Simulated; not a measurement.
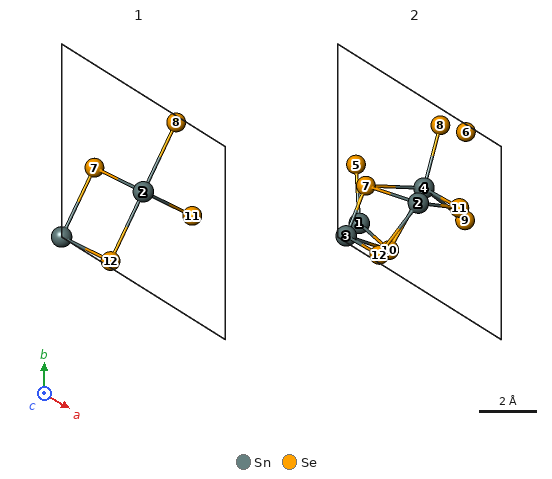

Two geometries of a crystal of SnSe₂ (set up in P1), drawn at one scale. One is the start of a relaxation, the other its converged end. A ball-and-stick model of the cell of the calculation, seen along the c axis.

Level of theory: DFT PBE+D3(BJ), scalar-relativistic, plane waves, PAW. Set-up: plane-wave cutoff 420 eV; k-point mesh 4 × 4 × 4; occupations gaussian; smearing width 0.03 eV; no spin polarisation; cell and atoms relaxed; force threshold 0.01 eV/Å; at most 80 steps.

### Which one is relaxed?

Structure 1 is the relaxed one. Case: all atoms moved at random, sigma 0.4 Å for each component; relaxed back. Over 9 accepted moves (11 points after the start) the energy falls by 1981 meV per atom. Largest force component: 25 eV/Å at the start, 0.0014 eV/Å at the end. Pressure: 35.36 GPa at the start and 0.01 GPa at the end. The SCF was repeated twice at an unchanged geometry on a basis and grid sized afresh for the cell, which shifted the energy by less than 0.05 meV per atom at most. Sn1 moves most: 0.92 Å along [−3 −3 −1]. By element the largest moves are Sn 0.92 Å, Se 0.89 Å. The lattice vectors keep their values. Near-neighbour distances that change, for instance: Sn4–Se5 4.035 → 2.730 Å, Se7–Se10 2.809 → 3.882 Å, Se6–Se11 2.921 → 3.882 Å, Sn1–Se12 1.826 → 2.730 Å. New near contacts form, among them: Sn4–Se5 (4.03 → 2.73 Å). Bond angles that change, for instance: Se6–Sn1–Se12 137.4° → 180.0°, Se11–Sn2–Se12 124.5° → 89.4°, Se5–Sn1–Se10 125.6° → 90.6°. The space group (tolerance 0.01 Å) goes from P1 (No. 1) to P-3m1 (No. 164).

A run of the PBE+D3(BJ) cell relaxation behind this (12 atoms in its input) took 17 min of wall time on 2 threads of Arm Neoverse V2, with a peak memory of 1.2 GiB. Launch command: `dft run input.yaml --threads 2 --pin off --max-ram 5120MiB --backend cpu --events-out ev --progress --plain --runs-dir out`. The host was shared, and the program was a development build.
